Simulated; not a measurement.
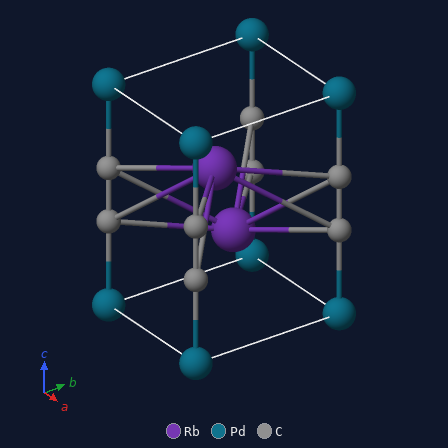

System: Rb₂PdC₂, space group P-3m1 (No. 164). The picture shows the conventional cell.

Input of the run:
```
crystal:
  lattice:
    - [5.331796146, 0.0, 0.0]
    - [-2.665898073, 4.6174709103, 0.0]
    - [0.0, 0.0, 5.2428403182]
  atoms:
    - { symbol: Rb, position: [0.3333333333, 0.6666666667, 0.2785282396] }
    - { symbol: Rb, position: [0.6666666667, 0.3333333333, 0.7214717604] }
    - { symbol: Pd, position: [0.0, 0.0, 0.0] }
    - { symbol: C, position: [0.0, 0.0, 0.6210617019] }
    - { symbol: C, position: [0.0, 0.0, 0.3789382981] }
kpoints:
  mp_grid: { grid: [6, 6, 4] }
hamiltonian:
  xc: pbesol
scf:
  occupations: { method: fixed }
phonons:
  method: dfpt
  dielectric: true
  qpoints: [[0, 0, 0]]
  rigid_motions: translations
```

Launched with:
```bash
dft run input.yaml --threads 4 --pin off --max-ram 5529MiB --backend cpu --events-out ev --progress --plain --runs-dir out
```

Calculation: perturbation theory at the zone centre of a relaxed insulator, optical modes (intensities summed over a level), dielectric tensors and Born charges, a negative frequency is imaginary, spin-unpolarised plane waves. Level: PBEsol.

- periodic directions: 3
- potentials: PAW
- wave cutoff: 420 eV
- k mesh: 6×6×4

Describe the result: the infrared spectrum of the zone-centre phonons.

The strongest infrared line is at 299.9 cm⁻¹, followed by 98.3 (90 % of it), 525.8 (45 % of it) and 37.8 (37 % of it).

```csv
frequency (cm⁻¹),degeneracy,infrared ((debye/Å)²/amu)
37.8,1,1.18
62.7,1,0
83.2,2,0
98.3,2,2.86
299.9,2,3.19
350.9,2,0
525.8,1,1.43
1840.0,1,0
```

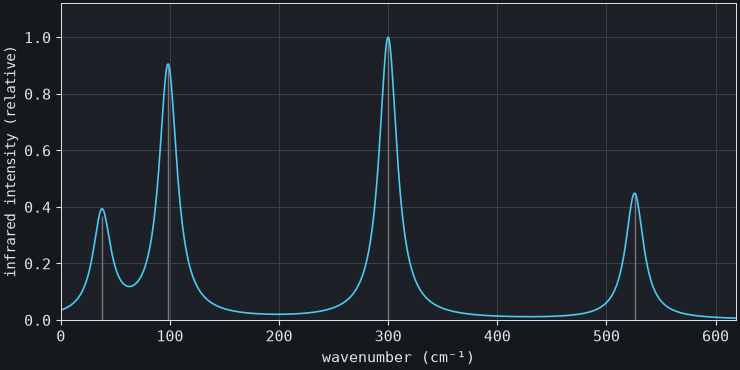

Lines are broadened by Lorentzians of 20 cm⁻¹ full width; the spectrum is scaled to its strongest line. These are zero-field (TO) frequencies; inactive modes don't show.

Note: field response not settled on the k mesh.

Run time: the PBEsol phonon run behind this took 90 s of wall time on 4 threads of Intel Xeon Platinum 8488C (Sapphire Rapids), with a peak memory of 2.8 GiB. The host was shared, and the program was a development build.
